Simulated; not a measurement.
**Geometry relaxation, with input and output: CoO (part 3 of 3)**

Continued. System: CoO (slab, 8 atoms in the cell). Method: DFT PBE, scalar-relativistic, plane waves, PAW, spin-polarised; cutoff 420 eV, 9×9×1 k-mesh, Gaussian smearing of 0.05 eV, collinear spins. The structure derives from a Materials Project entry. The input holds or restrains some coordinates. It belongs to a series of runs on one base structure; here: clean slab, lower half held.

Geometry of the input (Å; fractional positions):
```
3.2047  0.0000  0.0000
-1.6024  2.7754  0.0000
0.0000  0.0000  25.3056
Co 0.3333  0.6667  0.3359
O  0.6667  0.3333  0.3619
Co 0.6667  0.3333  0.4366
O  0.0000  0.0000  0.4626
Co 0.0000  0.0000  0.5374
O  0.3333  0.6667  0.5634
Co 0.3333  0.6667  0.6381
O  0.6667  0.3333  0.6641
```

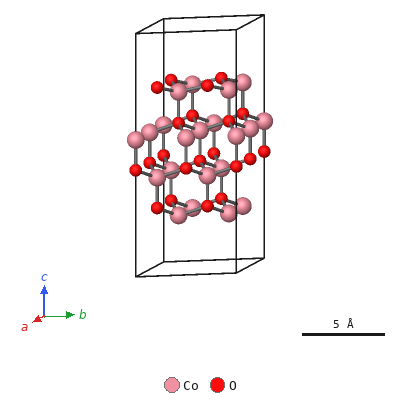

Figure 1. The geometry at step 3 of the log (ball-and-stick view of the 2 × 2 repeat of the cell, with the vacuum cut short, seen slightly off an axis).

### Output, continued
```
  k-point 0 ↑: bands = ["-94.9430", "-94.2636", "-92.4647", "-92.3911", "-58.3645", "-58.1545", "-58.1545", "-57.7066", "-57.7066", "-57.2883", "-55.8813", "-55.8069", "-55.8069", "-55.7418", "-55.6648", "-55.6648", "-18.4175", "-18.0979", "-17.7773", "-16.7128", "-5.2761", "-4.8568", "-4.5504", "-4.2967", "-4.2967", "-4.2576", "-4.2576", "-3.5603", "-3.5603", "-3.2135", "-3.2135", "-2.0558", "-0.4737", "-0.4737", "-0.2957", "-0.2957", "-0.0790", "0.2651", "0.5646", "0.5646", "0.7713", "0.7713", "1.6382", "1.6872", "1.6872", "1.8236", "1.8236", "2.3837", "3.3943", "3.4455", "3.6252", "3.6252", "4.2536", "4.2536", "4.6249", "5.5725", "6.1788", "6.8410", "7.1864", "7.9640", "8.5616"]
  k-point 1 ↑: bands = ["-94.9428", "-94.2634", "-92.4646", "-92.3909", "-58.3643", "-58.1563", "-58.1550", "-57.7084", "-57.7071", "-57.2881", "-55.8811", "-55.8091", "-55.8075", "-55.7416", "-55.6668", "-55.6652", "-18.3648", "-18.0462", "-17.7410", "-16.6647", "-5.2049", "-4.8408", "-4.6086", "-4.4314", "-4.2564", "-4.2497", "-4.2122", "-3.6830", "-3.5374", "-3.3140", "-3.1378", "-2.0042", "-0.5349", "-0.4820", "-0.3800", "-0.3116", "-0.0365", "0.2833", "0.5465", "0.5712", "0.7378", "0.7467", "1.4842", "1.6128", "1.6155", "1.7473", "1.8528", "2.6716", "3.2486", "3.4197", "3.5532", "3.7380", "3.9893", "4.0934", "4.9492", "5.8737", "6.4318", "7.1466", "7.4303", "8.3158", "8.7565"]
  k-point 2 ↑: bands = ["-94.9425", "-94.2631", "-92.4642", "-92.3906", "-58.3638", "-58.1608", "-58.1561", "-57.7130", "-57.7082", "-57.2876", "-55.8805", "-55.8147", "-55.8088", "-55.7410", "-55.6720", "-55.6665", "-18.2298", "-17.9111", "-17.6505", "-16.5414", "-5.1397", "-4.9099", "-4.7169", "-4.5872", "-4.1967", "-4.1554", "-4.0961", "-3.8753", "-3.4881", "-3.4799", "-2.9364", "-1.9004", "-0.6957", "-0.5363", "-0.4796", "-0.3256", "-0.0988", "0.2646", "0.4201", "0.5652", "0.5746", "0.6787", "1.2101", "1.4078", "1.4347", "1.5514", "2.2806", "2.8477", "3.0357", "3.2124", "3.3502", "3.4218", "3.6776", "4.5348", "5.8016", "6.6438", "7.1056", "7.8942", "8.1128", "9.1576", "9.3772"]
  k-point 11 ↓: bands = ["-95.3495", "-95.1261", "-92.3167", "-91.9905", "-58.6191", "-58.6161", "-58.5979", "-58.5677", "-58.3440", "-58.3417", "-55.7656", "-55.6180", "-55.6150", "-55.3746", "-55.3715", "-55.3156", "-17.8174", "-17.6998", "-17.2502", "-16.8520", "-4.9286", "-4.8025", "-4.6623", "-4.3046", "-4.3031", "-4.1631", "-4.0844", "-3.8409", "-3.7970", "-3.7123", "-3.5796", "-2.3538", "-1.5955", "-1.5198", "-0.7833", "-0.7340", "-0.6887", "-0.4070", "-0.1999", "-0.0158", "-0.0091", "0.6255", "0.9329", "0.9651", "1.2940", "1.5071", "1.6139", "1.8518", "2.0300", "2.4927", "2.6054", "2.6058", "6.9240", "8.5368", "8.6352", "8.8629", "9.1423", "9.5250", "10.2501", "10.4041", "10.6069"]
--- Relaxed structure (5 steps of the walk, 5 accepted, 0 SCFs on fresh bases) ---
  F+E_penalty+E_count = -22768.68301224 eV   max|allowed force component| = 1.321e-2 eV/Å
  atoms:
    - { symbol: Co, position: [0.33333333333333337, 0.6666666666666667, 0.3358942288999999] }
    - { symbol: O, position: [0.6666666666666667, 0.33333333333333337, 0.3619135986] }
    - { symbol: Co, position: [0.6666666666666667, 0.33333333333333337, 0.4366250344] }
    - { symbol: O, position: [0.0, 0.0, 0.4626441843] }
    - { symbol: Co, position: [1.0730905272061568e-19, -2.5241950069995317e-33, 0.5375394234292028] }
    - { symbol: O, position: [0.33333333333333337, 0.6666666666666667, 0.5633613125811784] }
    - { symbol: Co, position: [0.33333333333333337, 0.6666666666666667, 0.6408385630436384] }
    - { symbol: O, position: [0.6666666666666667, 0.33333333333333337, 0.6579282499830492] }
--- Löwdin populations: 8 sites ---
  site symbol       q [e]    m [muB]
     0     Co     16.2181     1.8749
     1      O      6.8691     0.1574
     2     Co     15.9391    -2.2707
     3      O      6.8882    -0.2228
     4     Co     15.9446     2.1747
     5      O      6.8837     0.1779
     6     Co     15.7973    -2.3568
     7      O      6.8571    -0.4678
  spilling = 0.006553 (of n_electrons = 92.000000)
```

### File populations.tsv
```
# site	symbol	l	j	q_up	q_dn
# orbitals = lowdin
# n_electrons = 92.000000
# spilling = 0.006553
0	Co	0_3S	-	0.997656	0.997707
0	Co	0_4S	-	0.243561	0.310807
0	Co	1_3P	-	2.999037	2.998300
0	Co	2_3D	-	4.806277	2.864797
1	O	0_2S	-	0.913082	0.910070
1	O	1_2P	-	2.600161	2.445746
2	Co	0_3S	-	0.996351	0.996208
2	Co	0_4S	-	0.227581	0.239848
2	Co	1_3P	-	2.997950	2.998792
2	Co	2_3D	-	2.612341	4.870050
3	O	0_2S	-	0.896835	0.919195
3	O	1_2P	-	2.435816	2.636305
4	Co	0_3S	-	0.996220	0.996491
4	Co	0_4S	-	0.239501	0.233062
4	Co	1_3P	-	2.998793	2.998039
4	Co	2_3D	-	4.825156	2.657342
5	O	0_2S	-	0.921614	0.906858
5	O	1_2P	-	2.609153	2.446038
6	Co	0_3S	-	0.996430	0.996320
6	Co	0_4S	-	0.220074	0.230686
6	Co	1_3P	-	2.997659	2.998875
6	Co	2_3D	-	2.506087	4.851148
7	O	0_2S	-	0.899956	0.932174
7	O	1_2P	-	2.294682	2.730292
```

### Trajectory as extended XYZ (Å, eV, eV/Å), 5 frames, from step=1 to step=5
```
8
Lattice="3.2047 0.0000 0.0000 -1.6024 2.7754 0.0000 0.0000 0.0000 25.3056" Properties=species:S:1:pos:R:3:forces:R:3 step=1 energy=-22768.54762
Co    0.0000    1.8502    8.5000    0.0000   0.0000   1.3893
O     1.6024    0.9251    9.1584    0.0000   0.0000  -1.4529
Co    1.6024    0.9251   11.0491    0.0000   0.0000   0.0370
O     0.0000    0.0000   11.7075    0.0000   0.0000  -0.0016
Co    0.0000    0.0000   13.5981    0.0000   0.0000   0.0347
O     0.0000    1.8502   14.2565    0.0000   0.0000  -0.2210
Co    0.0000    1.8502   16.1472    0.0000   0.0000   1.5131
O     1.6024    0.9251   16.8056    0.0000   0.0000  -1.2989
8
Lattice="3.2047 0.0000 0.0000 -1.6024 2.7754 0.0000 0.0000 0.0000 25.3056" Properties=species:S:1:pos:R:3:forces:R:3 step=2 energy=-22768.63992
Co    0.0000    1.8502    8.5000    0.0000   0.0000   1.3855
O     1.6024    0.9251    9.1584    0.0000   0.0000  -1.4534
Co    1.6024    0.9251   11.0491    0.0000   0.0000   0.0468
O     0.0000    0.0000   11.7075    0.0000   0.0000   0.0054
Co    0.0000    0.0000   13.5992    0.0000   0.0000   0.0032
O     0.0000    1.8502   14.2576    0.0000   0.0000  -0.2839
Co    0.0000    1.8502   16.1553    0.0000   0.0000   0.9318
O     1.6024    0.9251   16.7202    0.0000   0.0000  -0.6351
8
Lattice="3.2047 0.0000 0.0000 -1.6024 2.7754 0.0000 0.0000 0.0000 25.3056" Properties=species:S:1:pos:R:3:forces:R:3 step=3 energy=-22768.68099
Co    0.0000    1.8502    8.5000    0.0000   0.0000   1.3853
O     1.6024    0.9251    9.1584    0.0000   0.0000  -1.4618
Co    1.6024    0.9251   11.0491    0.0000   0.0000   0.0624
O     0.0000    0.0000   11.7075    0.0000   0.0000  -0.0083
Co    0.0000    0.0000   13.6000    0.0000   0.0000   0.0447
O     0.0000    1.8502   14.2598    0.0000   0.0000  -0.0324
Co    0.0000    1.8502   16.2075    0.0000   0.0000   0.1152
O     1.6024    0.9251   16.6741    0.0000   0.0000  -0.1062
8
Lattice="3.2047 0.0000 0.0000 -1.6024 2.7754 0.0000 0.0000 0.0000 25.3056" Properties=species:S:1:pos:R:3:forces:R:3 step=4 energy=-22768.68259
Co    0.0000    1.8502    8.5000    0.0000   0.0000   1.3885
O     1.6024    0.9251    9.1584    0.0000   0.0000  -1.4655
Co    1.6024    0.9251   11.0491    0.0000   0.0000   0.0666
O     0.0000    0.0000   11.7075    0.0000   0.0000   0.0153
Co    0.0000    0.0000   13.6037    0.0000   0.0000   0.0039
O     0.0000    1.8502   14.2602    0.0000   0.0000  -0.0351
Co    0.0000    1.8502   16.2113    0.0000   0.0000   0.0639
O     1.6024    0.9251   16.6583    0.0000   0.0000  -0.0377
8
Lattice="3.2047 0.0000 0.0000 -1.6024 2.7754 0.0000 0.0000 0.0000 25.3056" Properties=species:S:1:pos:R:3:forces:R:3 step=5 energy=-22768.68301
Co    0.0000    1.8502    8.5000    0.0000   0.0000   1.3920
O     1.6024    0.9251    9.1584    0.0000   0.0000  -1.4691
Co    1.6024    0.9251   11.0491    0.0000   0.0000   0.0646
O     0.0000    0.0000   11.7075    0.0000   0.0000  -0.0050
Co    0.0000    0.0000   13.6028    0.0000   0.0000   0.0122
O     0.0000    1.8502   14.2562    0.0000   0.0000   0.0132
Co    0.0000    1.8502   16.2168    0.0000   0.0000   0.0023
O     1.6024    0.9251   16.6493    0.0000   0.0000  -0.0103
```

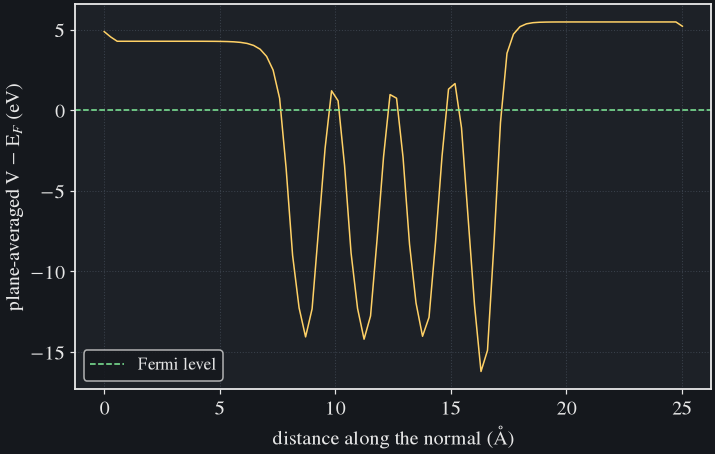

Figure 2. Plane average of the electrostatic potential energy of an electron across the cell, from the Fermi level. The vacuum level lies 5.47 eV above the Fermi level on the upper side and 4.28 eV on the lower.

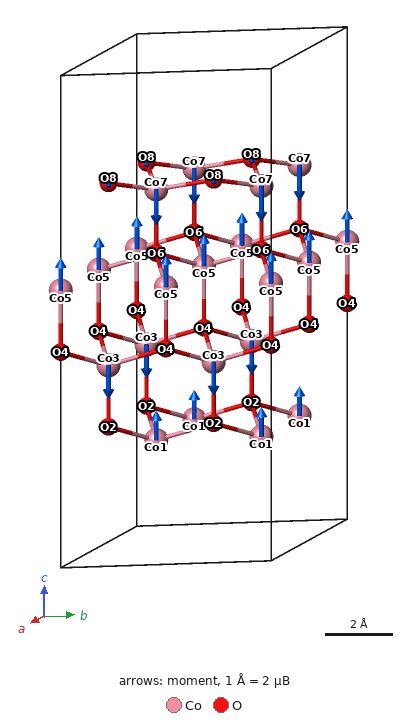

Figure 3. Magnetic moments of the sites as blue arrows (ball-and-stick view of the 2 × 2 repeat of the cell, with the vacuum cut short, seen slightly off an axis; atoms are numbered from 1 in the order of the input); small moments hardly show. The run is collinear, so the axis drawn is arbitrary. Site moments: Co7 (−2.24 μB); Co3 (−2.11 μB); Co5 (2.02 μB); Co1 (1.82 μB); O8 (−0.33 μB); O4 (−0.16 μB); O6 (0.12 μB), among others. They are counted near the atoms and needn't add up to the moment of the cell.

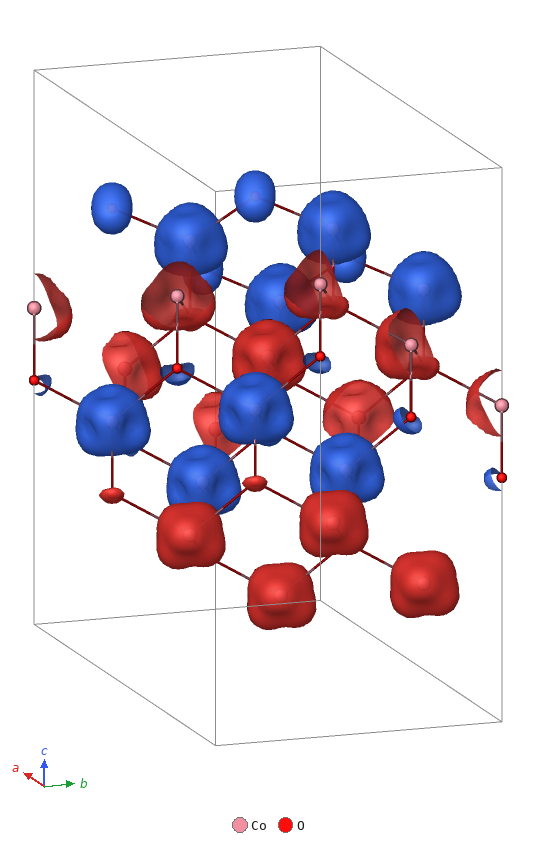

Figure 4. Isosurfaces of the spin density at +0.2 (red) and −0.2 e/Å³ (blue), seen at an oblique angle. Sticks mark near contacts. The largest spin moments sit on Co: +2.0 μB, +1.8 μB, −2.1 μB and −2.2 μB in one cell of 8 atoms. The cell of the calculation (8 atoms) carries 1.0 μB net. The fields are those of the smooth PAW valence density.

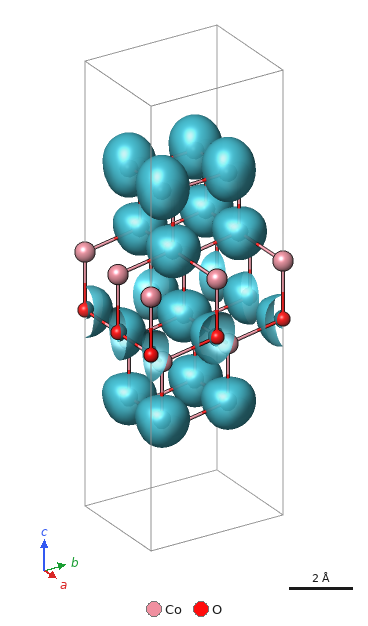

Figure 5. Isosurface of the ELF at 0.6 (cyan), seen slightly off an axis. Core shells and regions of very low density are left out. Sticks mark near contacts. Values along some short contacts: Co–O (1.89 Å): the ELF is about 0.20 at the midpoint; no shared pair; the contact is polar. Co–O (1.96 Å): the ELF is about 0.20 at the midpoint (a polar contact without a shared pair, in a metal).

### Results in brief

| quantity | value |
| --- | --- |
| outcome | converged under the restraints of the input |
| electrons treated | 92 |
| free energy | −22768.6830 eV |
| work function, top face | 5.47 eV |
| work function, bottom face | 4.28 eV |
| Fermi energy | 1.621 eV |
| gap on the k-point mesh | none (metallic) |
| net moment of the cell | −0.97 μB |
| integrated absolute moment | 9.97 μB |
| final volume | 225.07 Å³ |
| work function (upper face) | 5.47 eV |
| largest force (length of the vector) at the end, held atoms and coordinates included | 1.469 eV/Å |
| wall time | 57 s (CPU time 1.9 min) |
| peak memory | 0.72 GiB |

The electronic state found may not be the lowest one. Warnings of the run: another magnetic order may lie lower; the exchange-correlation potential is rough where the density is thin.

Hardware used: 2 threads of Intel Xeon 6975P-C (Granite Rapids). The host was shared with other jobs. The program was a development build.
